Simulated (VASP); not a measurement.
**InTe: 7 runs along one coordinate**

System: InTe (Fm-3m, 2 atoms in the cell).
Method: Kohn-Sham DFT of a periodic cell, PBE, VASP PAW PBE potentials, recommended, no spin polarisation (VASP 6.6.1).

The 7 runs differ only in the geometry, by an even scaling of the cell at fixed fractional positions. The structure derives from an entry of the Crystallography Open Database.

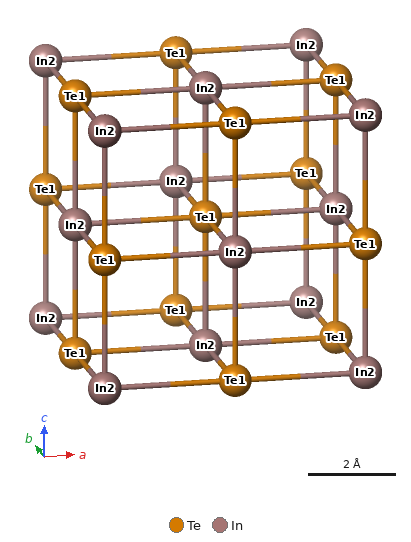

Figure 1. The structure of run 4 (ball-and-stick view of the cell 4 times as large as that of the calculation, set on its symmetry axes, seen slightly off an axis; atoms are numbered from 1 in the order of the input).

**INCAR of run 4**
```
PREC = Accurate
ENCUT = 520
EDIFF = 1E-7
ISMEAR = -1
SIGMA = 0.05
LREAL = F
LASPH = T
NELM = 100
ALGO = Normal
ISIF = 2
LWAVE = F
LCHARG = F
GGA = PE
NBANDS = 16
```

**KPOINTS of run 4**
```
regular mesh
0
Gamma
  8 8 8
```

**POSCAR of run 4**
```
InTe
1.0
    0.0000000000      3.0800000000      3.0800000000
    3.0800000000      0.0000000000      3.0800000000
    3.0800000000      3.0800000000      0.0000000000
Te In
1 1
Direct
    0.5000000000      0.5000000000      0.5000000000
    0.0000000000      0.0000000000      0.0000000000
```

Command:
```bash
cat potpaw_PBE.64/Te/POTCAR potpaw_PBE.64/In_d/POTCAR > POTCAR
mpirun -np 1 vasp_std > vasp.out
```

Run 3 has the same physical settings and fractional positions; its lattice vectors (Å) are:
```
   0.000000    3.059328    3.059328
   3.059328    0.000000    3.059328
   3.059328    3.059328    0.000000
```

**Results, with one run withheld**

| run | volume per atom (Å³) | free energy per atom, from the lowest run given (meV) | pressure (GPa) |
| --- | --- | --- | --- |
| 1 | 27.465 | 70.63 | 6.89 |
| 2 | 28.049 | 48.09 | 5.44 |
| 3 | 28.634 | ? | ? |
| 4 | 29.218 | 17.39 | 3.01 |
| 5 | 29.802 | 8.20 | 1.99 |
| 6 | 30.387 | 2.52 | 1.08 |
| 7 | 30.971 | 0.00 | 0.26 |

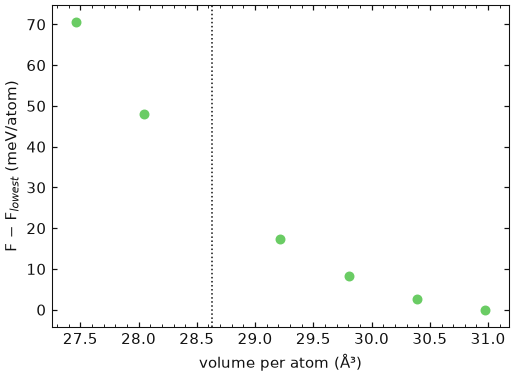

Figure 2. Free energy per atom of the runs given; the dotted line marks run 3.

Estimate the energy of run 3 from the others.

A cubic polynomial in V^(−2/3) (the Birch–Murnaghan form), fitted to the 6 runs given, misses them by at most 0.01 meV per atom. With x = V^(−2/3) − 0.10529 Å⁻², it reads F = 16.417 + 7662.2 x + 9.0289e+05 x² + 4.6593e+06 x³ (meV per atom). At run 3 it gives 30.51 meV per atom, and the run itself gives 30.52. The slope of the fit gives a pressure −dF/dV of 4.18 GPa there, and the run prints 4.15 GPa. The fit has no minimum inside this range.

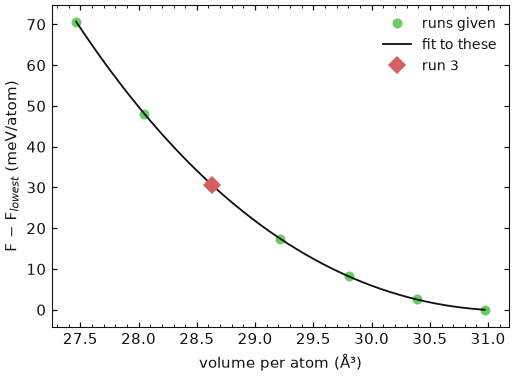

Figure 3. The fit and the withheld run.

**OSZICAR and lines of OUTCAR (run 3)**
```
N       E                     dE             d eps       ncg     rms          rms(c)
DAV:   1     0.119373683273E+03    0.11937E+03   -0.83765E+03   928   0.123E+03
DAV:   2     0.172473910147E+01   -0.11765E+03   -0.11368E+03   992   0.305E+02
DAV:   3    -0.607277175604E+01   -0.77975E+01   -0.77607E+01  1240   0.771E+01
DAV:   4    -0.627533679921E+01   -0.20257E+00   -0.20253E+00  1176   0.129E+01
DAV:   5    -0.628405134513E+01   -0.87145E-02   -0.87144E-02  1368   0.231E+00    0.560E+00
DAV:   6    -0.622602656055E+01    0.58025E-01   -0.11132E-01  1320   0.529E+00    0.330E+00
DAV:   7    -0.622519301205E+01    0.83355E-03   -0.44605E-02  1408   0.222E+00    0.758E-01
DAV:   8    -0.622528338034E+01   -0.90368E-04   -0.58181E-03  1264   0.106E+00    0.148E-01
DAV:   9    -0.622535687109E+01   -0.73491E-04   -0.38880E-04  1304   0.242E-01    0.506E-02
DAV:  10    -0.622538139891E+01   -0.24528E-04   -0.23837E-05  1136   0.379E-02    0.279E-02
DAV:  11    -0.622538783515E+01   -0.64362E-05   -0.10880E-05  1136   0.335E-02    0.595E-03
DAV:  12    -0.622538745085E+01    0.38430E-06   -0.39429E-07  1248   0.913E-03    0.222E-03
DAV:  13    -0.622538723359E+01    0.21726E-06   -0.24988E-07  1160   0.290E-03    0.156E-03
DAV:  14    -0.622538736814E+01   -0.13455E-06   -0.43753E-09   704   0.714E-04    0.442E-04
DAV:  15    -0.622538739486E+01   -0.26722E-07   -0.33336E-09   664   0.396E-04
   1 F= -.62253874E+01 E0= -.62200776E+01  d E =-.106195E-01
[... from OUTCAR:]
  free energy    TOTEN  =        -6.22538739 eV
  energy without entropy =       -6.21476790  energy(sigma->0) =       -6.22007765
 E-fermi :   7.4339     XC(G=0):  -9.7633     alpha+bet :-12.1616
  free  energy   TOTEN  =        -6.2253873949 eV
  energy  without entropy=       -6.2147678978  energy(sigma->0) =       -6.22007765
```

Wall-clock times with 2 atoms in the input: PBE single point, 12 s; PBE equation of state (6 runs), 19 to 26 s each. They ran on one MPI rank of AMD EPYC 9R45 (Zen 5). The times give a sense of scale, and aren't a controlled comparison. The hosts were shared with other jobs, which can slow a run.
